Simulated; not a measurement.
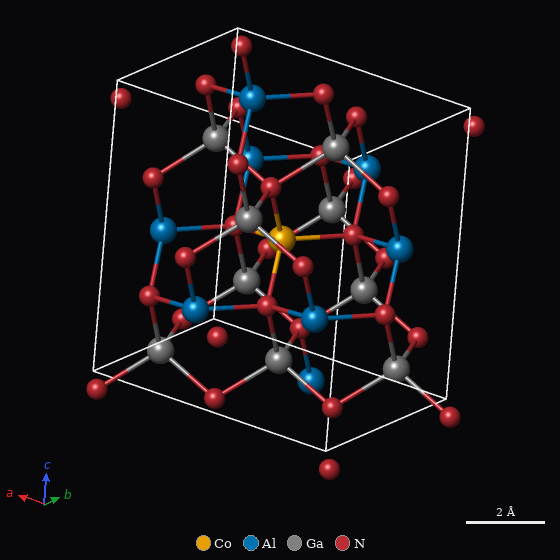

This ball-and-stick model is shown from a general direction. The lines enclose the supercell; boundary atoms appear with their images. The host is AlGaN2, in a cell of 36 sites, and the cell carries a charge of +1.

Q: Where does the cell differ from the host, and how?

A: Cobalt on an aluminium site (a substitutional impurity). It is bonded to four N in a tetrahedral arrangement at about 1.9 Å.

Run with an electronic-structure code, DFT PBE, scalar-relativistic, plane waves, PAW and these settings: a 420 eV plane-wave basis, a 2×2×2 k-point grid, Gaussian smearing of 0.01 eV, collinear spins.

Q: Does the defective cell carry a moment?

A: Yes, a net moment of 5.0 μB per cell in this solution.

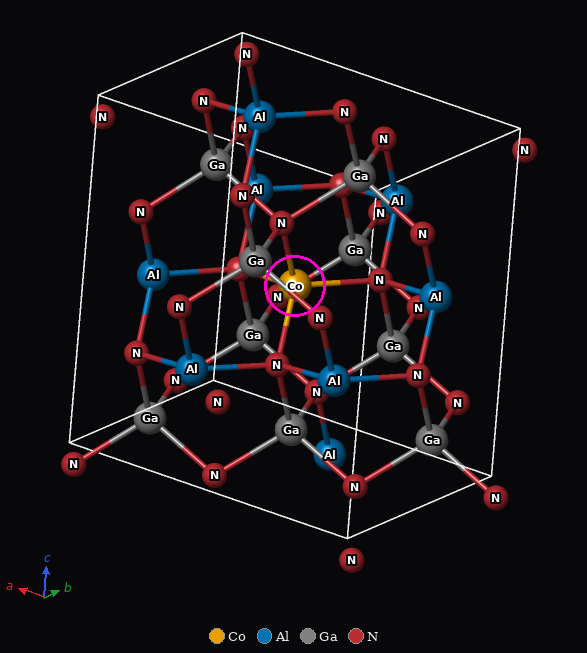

The same cell with a ring at the defect's site.

The atoms were relaxed in the host's cell with the program, DFT PBE, scalar-relativistic, plane waves, PAW.

Run time: a run of the PBE relaxation behind this (36 atoms in its input) needed 95 s of wall time on 4 threads of Arm Neoverse V1, with a peak memory of 1.5 GiB. The machine was shared with other jobs. The program was a development build.
